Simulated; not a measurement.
# Run report: Ta₂₆ReN₂₇, single-point calculation (part 2 of 2)

Ta₂₆ReN₂₇ (defect cell, 54 atoms in the cell); DFT PBE, scalar-relativistic, plane waves, PAW, spin-polarised; cutoff 420 eV, 3×3×2 k-mesh, Gaussian smearing of 0.05 eV, collinear spins. The structure derives from an entry of the Crystallography Open Database.

### What the program printed, continued
```
  k-point 1 ↑: bands = ["-61.3755", "-49.5595", "-49.5439", "-49.5375", "-49.5371", "-49.5367", "-49.5363", "-49.5219", "-49.5216", "-49.5211", ... 54 levels left out ..., "-16.0077", "-16.0076", "-16.0014", "-16.0011", "-15.9984", "-15.9978", "-15.9862", "-15.9859", "-15.9848", "-15.9842", "-15.9416", "-15.9295", "-15.9112", "-15.8848", "-15.8797", "-15.8583", "-15.8517", "-15.8511", "-15.8128", "-15.7897", "-15.7230", "-15.7228", "-15.7185", "-15.7184", "-15.5888", "-15.5666", "-15.5665", "-15.5593", "-15.5592",
      "-15.5522", "-15.5514", "-15.5513", "-15.5493", "-15.5492", "-15.5347", "-15.5345", "-15.5313", "-15.5194", "-15.5187", "-15.2334", "-15.0777", "-15.0628", "-15.0583", "-15.0408", "1.8734", "1.9582", "3.0117", "3.0132", "3.1182", "3.1465", "3.1469", "3.1637", "3.1672", "3.1843", "3.1851", "3.2237", "3.5118", "3.5139", "3.5210", "3.6551", "3.6589", "3.6821", "3.7178", "3.8281", "3.8298", "3.9052", "3.9053", "3.9678", "3.9689",
      "4.0180", "4.0190", "10.7612", "11.2924", "11.3171", "11.4417", "11.5412", "11.5422", "11.6044", "11.6045", "11.6112", "11.6130", "11.6287", "11.6506", "11.6513", "11.6623", "11.6628", "11.7002", "11.7006", "11.7251", "11.7262", "11.8873", "11.8874", "12.3751", "12.3755", "12.5099", "12.5101", "12.5292", "12.5293", "12.7020", "12.7026", "12.7606", "12.7611", "12.7857", "12.8341", "12.8478", "12.9903", "13.1875", "13.2420", "13.4824",
      "13.5259", "13.6926", "13.6944", "13.7360", "13.7373", "13.7796", "13.7802", "13.7835", "13.7856", "13.8501", "13.8515", "13.8990", "13.9003", "14.0190", "14.0631", "14.0719", "14.1095", "14.3351", "14.4044", "14.4046", "14.4087", "14.5019", "14.6011", "14.6013", "14.7509", "14.7525", "14.8936", "14.9113", "14.9128", "14.9155", "14.9166", "14.9171", "14.9193", "14.9740", "14.9796", "14.9927", "15.2404", "15.2406", "15.3893", "15.6911",
      "15.6922", "15.7773", "15.7808", "16.3788", "16.7968", "16.7973", "16.9290", "17.0464", "17.0473", "17.1111", "17.1123", "17.2716", "17.2748", "17.4246", "17.4582", "17.6147", "17.6160", "17.7326", "17.7347", "17.7588", "17.7610", "17.8272", "17.8289", "18.0096", "18.0690", "18.0708", "18.1040", "18.1056", "18.1302", "18.9701", "19.0662", "20.1588", "20.1613", "20.6937", "20.8006", "20.8407", "20.8712", "20.9111", "20.9119", "21.2362",
      "21.2377", "21.2553", "21.2566", "21.2723", "21.2750", "21.2897", "21.2908", "21.5874", "21.6003", "21.6020", "21.6156"]
  k-point 2 ↑: bands = ["-61.3755", "-49.5608", "-49.5518", "-49.5481", "-49.5350", "-49.5324", "-49.5313", "-49.5236", "-49.5224", "-49.5201", ... 54 levels left out ..., "-16.0018", "-15.9906", "-15.9839", "-15.9720", "-15.9395", "-15.9302", "-15.9122", "-15.9025", "-15.8988", "-15.8723", "-15.8680", "-15.8453", "-15.8363", "-15.8336", "-15.8176", "-15.8113", "-15.8025", "-15.7714", "-15.7628", "-15.7496", "-15.7416", "-15.7313", "-15.7280", "-15.7204", "-15.5947", "-15.5894", "-15.5854", "-15.5739", "-15.5586",
      "-15.5576", "-15.5543", "-15.5477", "-15.5433", "-15.5411", "-15.5372", "-15.5247", "-15.5208", "-15.4017", "-15.3857", "-15.3848", "-15.3669", "-15.2262", "-14.8965", "-14.8805", "1.6493", "2.2443", "2.5655", "2.9601", "3.0508", "3.1344", "3.2289", "3.3009", "3.3128", "3.3200", "3.3534", "3.4955", "3.5216", "3.6491", "3.6598", "3.6714", "3.6841", "3.6957", "3.6989", "3.7038", "3.7097", "3.7187", "3.7265", "3.8853", "3.8931",
      "3.9396", "4.0777", "10.6347", "11.0503", "11.0708", "11.2648", "11.2826", "11.3175", "11.3412", "11.4568", "11.4588", "11.5288", "11.6186", "11.6533", "11.7445", "11.8767", "11.8983", "11.9133", "12.0791", "12.1279", "12.1631", "12.2046", "12.2345", "12.2582", "12.2640", "12.3478", "12.4827", "12.5407", "12.5536", "12.5632", "12.7721", "12.7932", "12.8503", "12.8634", "12.8934", "12.9151", "13.0311", "13.0740", "13.1775", "13.1970",
      "13.3244", "13.3535", "13.4910", "13.5123", "13.7066", "13.7286", "13.7666", "13.8013", "13.8028", "13.8910", "13.8982", "13.9688", "13.9694", "14.0023", "14.0149", "14.0324", "14.1072", "14.1263", "14.3676", "14.4131", "14.5430", "14.5743", "14.6590", "14.7062", "14.7593", "14.8234", "14.9718", "14.9807", "15.0370", "15.0500", "15.0538", "15.0938", "15.1052", "15.2060", "15.2548", "15.3532", "15.3760", "15.4060", "15.4898", "15.5108",
      "15.5949", "15.6067", "15.8233", "15.8959", "15.9890", "16.0849", "16.7593", "16.9683", "16.9725", "17.0836", "17.1355", "17.1519", "17.2886", "17.2936", "17.4448", "17.4631", "17.5471", "17.5490", "17.7428", "17.7461", "17.7570", "17.9566", "17.9785", "18.5198", "18.5660", "18.6879", "18.7145", "18.7650", "19.5602", "19.6377", "19.9744", "20.1772", "20.2575", "20.4538", "20.5458", "20.6660", "20.6749", "20.8041", "20.8318", "20.8620",
      "20.9188", "20.9428", "20.9532", "20.9867", "20.9945", "21.0193", "21.0327", "21.2339", "21.2511", "21.3954", "21.4471"]
  k-point 9 ↓: bands = ["-61.3755", "-49.5560", "-49.5471", "-49.5435", "-49.5403", "-49.5314", "-49.5303", "-49.5279", "-49.5268", "-49.5178", ... 54 levels left out ..., "-15.9887", "-15.9879", "-15.9792", "-15.9763", "-15.9701", "-15.9677", "-15.9633", "-15.9607", "-15.9573", "-15.9542", "-15.9477", "-15.9396", "-15.9242", "-15.8997", "-15.8966", "-15.8855", "-15.8756", "-15.8401", "-15.8225", "-15.8027", "-15.7418", "-15.7303", "-15.7251", "-15.7235", "-15.5859", "-15.5760", "-15.5706", "-15.5695", "-15.5659",
      "-15.5626", "-15.5573", "-15.5545", "-15.5523", "-15.5462", "-15.5388", "-15.5351", "-15.5285", "-15.5226", "-15.5185", "-15.2328", "-15.0772", "-15.0624", "-15.0578", "-15.0404", "2.0707", "2.1590", "2.5727", "2.6674", "2.8668", "2.9692", "3.0901", "3.2003", "3.2199", "3.2862", "3.4089", "3.4097", "3.5241", "3.5770", "3.6355", "3.7205", "3.7284", "3.8048", "3.8141", "3.8259", "3.8279", "3.8576", "3.8700", "3.8998", "3.9492",
      "3.9773", "3.9860", "10.8255", "11.0628", "11.1171", "11.1573", "11.2174", "11.3509", "11.3966", "11.4022", "11.4380", "11.5118", "11.5221", "11.8186", "11.8272", "11.9455", "11.9801", "11.9895", "12.0099", "12.0545", "12.0665", "12.1121", "12.1745", "12.1829", "12.2207", "12.2755", "12.3052", "12.4610", "12.4734", "12.5713", "12.6517", "12.7832", "12.8324", "12.8493", "12.8763", "13.3042", "13.3170", "13.3399", "13.3805", "13.4353",
      "13.4384", "13.5415", "13.6132", "13.6385", "13.6558", "13.6786", "13.6954", "13.7454", "13.8065", "13.8198", "13.8912", "13.9176", "13.9728", "13.9754", "13.9811", "13.9921", "14.0217", "14.0272", "14.0664", "14.1553", "14.2416", "14.3101", "14.6074", "14.6313", "14.6553", "14.7234", "14.7759", "14.8163", "14.8189", "15.0176", "15.1042", "15.2221", "15.2673", "15.3236", "15.3764", "15.3834", "15.4370", "15.4383", "15.5566", "15.6174",
      "15.6449", "15.6697", "15.7730", "16.3880", "16.4997", "16.5460", "16.7834", "16.9168", "16.9922", "17.0268", "17.0770", "17.2265", "17.2568", "17.4276", "17.5097", "17.5943", "17.6398", "17.6974", "17.7408", "17.7600", "17.7988", "17.8169", "17.8982", "17.9805", "18.0428", "18.0622", "18.1076", "18.3588", "18.5798", "19.4468", "19.5946", "20.0004", "20.1070", "20.3821", "20.4638", "20.6052", "20.7554", "20.8149", "20.8190", "20.8264",
      "20.8308", "20.9195", "20.9220", "20.9854", "20.9905", "21.1930", "21.2154", "21.3853", "21.4085", "21.4189", "21.5157"]
--- Löwdin populations: 54 sites ---
  site symbol       q [e]    m [muB]
     0     Re     14.3642     0.0000
     1     Ta     12.3484     0.0000
     2     Ta     12.3481     0.0000
     3     Ta     12.3931    -0.0000
     4     Ta     12.3915     0.0000
     5     Ta     12.3914     0.0000
     6     Ta     12.4093    -0.0000
     7     Ta     12.3861     0.0000
     8     Ta     12.3860     0.0000
     9     Ta     12.1414     0.0000
    10     Ta     12.1458     0.0000
    11     Ta     12.1412     0.0000
    12     Ta     12.1412     0.0000
    13     Ta     12.1457     0.0000
    14     Ta     12.1411     0.0000
    15     Ta     12.1414     0.0000
    16     Ta     12.1455     0.0000
    17     Ta     12.1414     0.0000
    18     Ta     12.1415     0.0000
    19     Ta     12.1455     0.0000
    20     Ta     12.1414     0.0000
    21     Ta     12.1412     0.0000
    22     Ta     12.1457     0.0000
    23     Ta     12.1412     0.0000
    24     Ta     12.1412     0.0000
    25     Ta     12.1459     0.0000
    26     Ta     12.1411     0.0000
    27      N      5.6855     0.0000
    28      N      5.6849    -0.0000
    29      N      5.6849    -0.0000
    30      N      5.6758     0.0000
    31      N      5.6836     0.0000
    32      N      5.6836     0.0000
    33      N      5.6657     0.0000
    34      N      5.6898     0.0000
    35      N      5.6899     0.0000
    36      N      5.6657     0.0000
    37      N      5.6899     0.0000
    38      N      5.6900     0.0000
    39      N      5.6858     0.0000
    40      N      5.6852    -0.0000
    41      N      5.6852    -0.0000
    42      N      5.6757     0.0000
    43      N      5.6835     0.0000
    44      N      5.6836     0.0000
    45      N      5.6858     0.0000
    46      N      5.6851    -0.0000
    47      N      5.6852    -0.0000
    48      N      5.6757     0.0000
    49      N      5.6837     0.0000
    50      N      5.6837     0.0000
    51      N      5.6657     0.0000
    52      N      5.6899     0.0000
    53      N      5.6900     0.0000
  spilling = 0.005286 (of n_electrons = 488.000000)
--- Band densities, each state counted as filled ---
  window                                       electrons  max residual (eV)  cut levels
  e_range: [-0.25, 0.25]             2.555556 + 2.555556             3.0e-6           0
  e_range: [-1.2, 0]                 3.166667 + 3.166667             3.7e-6           0
  e_range: [0, 1.2]                14.500000 + 14.500000             5.3e-6           0
```

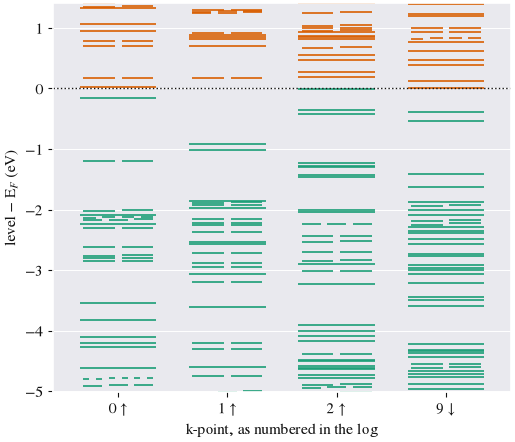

Fig. 1: Kohn–Sham levels near the Fermi level (dotted) at the few k-points that the log prints; levels within 0.02 eV of each other stand side by side. The system is metallic on the full mesh.

This output came from the following input.

### Input
```yaml
crystal:
  lattice:
    - [7.7865, 4.495538, 0.0]
    - [-7.7865, 4.495538, 0.0]
    - [0.0, 0.0, 8.724]
  atoms:
    - { symbol: Re, position: [-0.0002817104, -0.0001336658, -9.74296e-05] }
    - { symbol: Ta, position: [-0.000233098, -0.0001049598, 0.3353057989] }
    - { symbol: Ta, position: [-0.0001922843, -6.02108e-05, 0.6647116645] }
    - { symbol: Ta, position: [0.3331804094, 0.6666079347, 0.0001642655] }
    - { symbol: Ta, position: [0.3331817216, 0.6665869805, 0.3334245412] }
    - { symbol: Ta, position: [0.3330485278, 0.6664596697, 0.6668205786] }
    - { symbol: Ta, position: [0.6663662501, 0.3332005223, 0.0001151689] }
    - { symbol: Ta, position: [0.6665115013, 0.3332015701, 0.3333872063] }
    - { symbol: Ta, position: [0.6665184154, 0.3332198462, 0.6667572123] }
    - { symbol: Ta, position: [0.3330679024, 0.3335061403, 0.166211644] }
    - { symbol: Ta, position: [0.3329211173, 0.3329680385, 0.5000386339] }
    - { symbol: Ta, position: [0.3330876099, 0.3335215765, 0.8339022083] }
    - { symbol: Ta, position: [0.6662437814, -0.000279114, 0.1661915551] }
    - { symbol: Ta, position: [0.6667837203, 5.00646e-05, 0.5000515956] }
    - { symbol: Ta, position: [0.6661780968, -0.0003268407, 0.8339056589] }
    - { symbol: Ta, position: [0.000146677, 0.6665542237, 0.1662305356] }
    - { symbol: Ta, position: [-0.0002372286, 0.6667755107, 0.5000694365] }
    - { symbol: Ta, position: [0.0001084423, 0.6665242292, 0.8338935844] }
    - { symbol: Ta, position: [0.3331202333, 0.9995740646, 0.1662144903] }
    - { symbol: Ta, position: [0.3329315676, 0.9999109629, 0.5000509371] }
    - { symbol: Ta, position: [0.3331383034, 0.9995396072, 0.8338723057] }
    - { symbol: Ta, position: [0.6661932856, 0.6665572237, 0.1662213838] }
    - { symbol: Ta, position: [0.6667004319, 0.6666793832, 0.5000648073] }
    - { symbol: Ta, position: [0.666164155, 0.6665220832, 0.8339069538] }
    - { symbol: Ta, position: [-2.72974e-05, 0.3335655051, 0.1662293539] }
    - { symbol: Ta, position: [-0.0003999737, 0.3328959969, 0.5000444935] }
    - { symbol: Ta, position: [-4.99004e-05, 0.3335332151, 0.8338913334] }
    - { symbol: "N", position: [0.2022643283, 0.7973723026, 4.88025e-05] }
    - { symbol: "N", position: [0.2014945061, 0.7981659048, 0.3328987393] }
    - { symbol: "N", position: [0.2014482891, 0.7981442121, 0.6671730187] }
    - { symbol: "N", position: [0.5353935885, 0.4642792635, 5.30183e-05] }
    - { symbol: "N", position: [0.535335639, 0.4643710562, 0.3326177592] }
    - { symbol: "N", position: [0.5352784939, 0.464342558, 0.6674980035] }
    - { symbol: "N", position: [0.8712023847, 0.1285463944, 6.13627e-05] }
    - { symbol: "N", position: [0.8689993093, 0.1307036233, 0.3323910596] }
    - { symbol: "N", position: [0.8689588311, 0.1306853034, 0.6677956853] }
    - { symbol: "N", position: [0.2568639004, 0.1284018934, 3.62125e-05] }
    - { symbol: "N", position: [0.2612759885, 0.1306078857, 0.3324747002] }
    - { symbol: "N", position: [0.2613134562, 0.1306200148, 0.6677326583] }
    - { symbol: "N", position: [0.5950378522, 0.7975379501, 6.79038e-05] }
    - { symbol: "N", position: [0.5964595187, 0.7983254873, 0.332740923] }
    - { symbol: "N", position: [0.5963460757, 0.7982293133, 0.6672960754] }
    - { symbol: "N", position: [-0.0715443838, 0.46421813, 6.16451e-05] }
    - { symbol: "N", position: [-0.0711803359, 0.4644700564, 0.3326342905] }
    - { symbol: "N", position: [-0.071172813, 0.4644402703, 0.667465668] }
    - { symbol: "N", position: [0.2021547297, 0.4047590794, 6.7109e-06] }
    - { symbol: "N", position: [0.2013724421, 0.4033379965, 0.3328066962] }
    - { symbol: "N", position: [0.2013016328, 0.4031977804, 0.6673042868] }
    - { symbol: "N", position: [0.5354151175, 0.0711136036, 1.92358e-05] }
    - { symbol: "N", position: [0.53527578, 0.0708734893, 0.332611743] }
    - { symbol: "N", position: [0.5352539722, 0.0708487868, 0.6674784379] }
    - { symbol: "N", position: [0.8712563476, 0.7427388248, 0.0001185884] }
    - { symbol: "N", position: [0.8690748151, 0.7383845707, 0.332468425] }
    - { symbol: "N", position: [0.8690480753, 0.7383694988, 0.6677694461] }
magnetization:
  spin_polarized: true
basis:
  ecutwfc: 420
  fft_grid_basis: typed
kpoints:
  mp_grid: { grid: [3, 3, 2] }
hamiltonian:
  xc: pbe
  pseudopotentials: { kind: paw }
scf:
  occupations: { method: gaussian, width: 0.05 }
  n_extra_bands: 20
output:
  forces: true
  stress: false
  eigenvalues: true
  bader: false
  write_density: false
  volumetric_format: npy
  populations: true
  band_densities:
    - { e_range: [-0.25, 0.25] }
    - { e_range: [-1.2, 0.0] }
    - { e_range: [0.0, 1.2] }
  dos:
    e_range: [-30, 8]
    de: 0.02
    method: { smearing: { sigma: 0.03, scheme: gaussian } }
    projected: { site_lists: { "N": ["N"], Re: [Re], Ta: [Ta] } }
checkpoint:
  read: start.run
  write: ck
  compress: false
  write_wavefunctions: false
  write_every: 100000
```

Launch command:
```bash
dft run input.yaml --threads 8 --pin off --max-ram 16384MiB --backend cpu --events-out ev --progress --plain --runs-dir out
```

### Summary

| quantity | value |
| --- | --- |
| outcome | converged |
| electrons treated | 488 |
| free energy | −279534.4184 eV |
| Fermi energy | 19.989 eV |
| gap on the k-point mesh | none (metallic) |
| net moment of the cell | 0.00 μB |
| integrated absolute moment | 0.00 μB |
| largest force (length of the vector) | 0.048 eV/Å |
| hardware | 8 threads of Arm Neoverse V1, 24 GiB of memory available, shared host |
| wall time | 16 min (CPU time 2.1 h) |
| peak memory | 8.2 GiB |

### Notes

Spin–orbit coupling is left out, which matters for Re and Ta.
